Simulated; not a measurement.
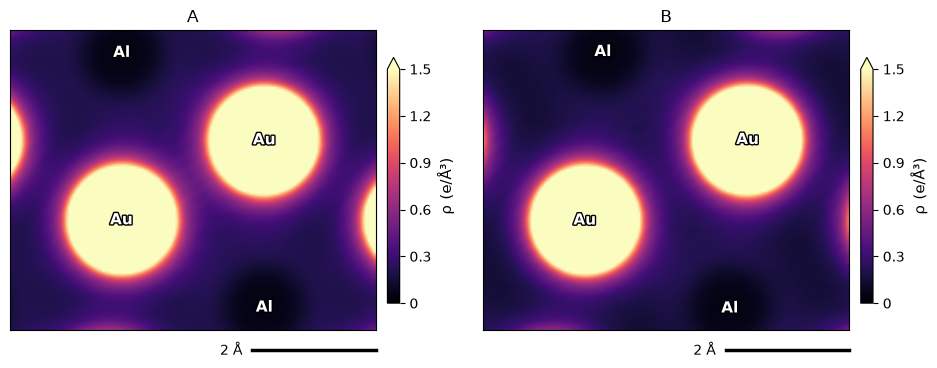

AlAu$_{2}$. The valence charge density (pseudo) of two cells that differ in size and shape, on the (001) plane of each (indices in the axes of the calculation cell), at one length scale and on one colour scale: B has 16.7 Å³ an atom and A 15.6.

All numbers below come from DFT LDA, scalar-relativistic, plane waves, PAW.

Core electrons are frozen (PAW), and the valence fields are smoothed inside the atomic spheres.

The larger cell:

```
Al Au
1.0
    -1.63580    1.63580    4.67500
     1.63580   -1.63580    4.67500
     1.63580    1.63580   -4.67500
Al Au
1 2
Direct
  0.00000 0.00000 0.00000
  0.65704 0.65704 0.00000
  0.34296 0.34296 0.00000
```

The smaller cell: a = 4.829 Å, b = 4.829 Å, c = 4.829 Å, α = 139.57°, β = 139.57°, γ = 58.51°.

> What changes from the larger cell to the smaller?

From the larger cell to the smaller, the shortest Al–Au contact goes from 2.74 to 2.71 Å, and the density at its midpoint from 0.31 to 0.33 e/Å³; Au–Au goes from 2.94 to 2.65 Å, and the density at its midpoint from 0.28 to 0.47 e/Å³; the pressure goes from −9 to 2.2 GPa.

Timing: of two timed runs behind this (LDA single point; inputs of 3 atoms), the shorter needed 14 s of wall time and the longer 15 s, on 2 threads of Arm Neoverse V1. Launch command: `dft run input.yaml --threads 2 --pin off --max-ram 4096MiB --backend cpu --events-out ev --progress --plain --runs-dir out`. The hosts were shared with other jobs. The program was a development build.
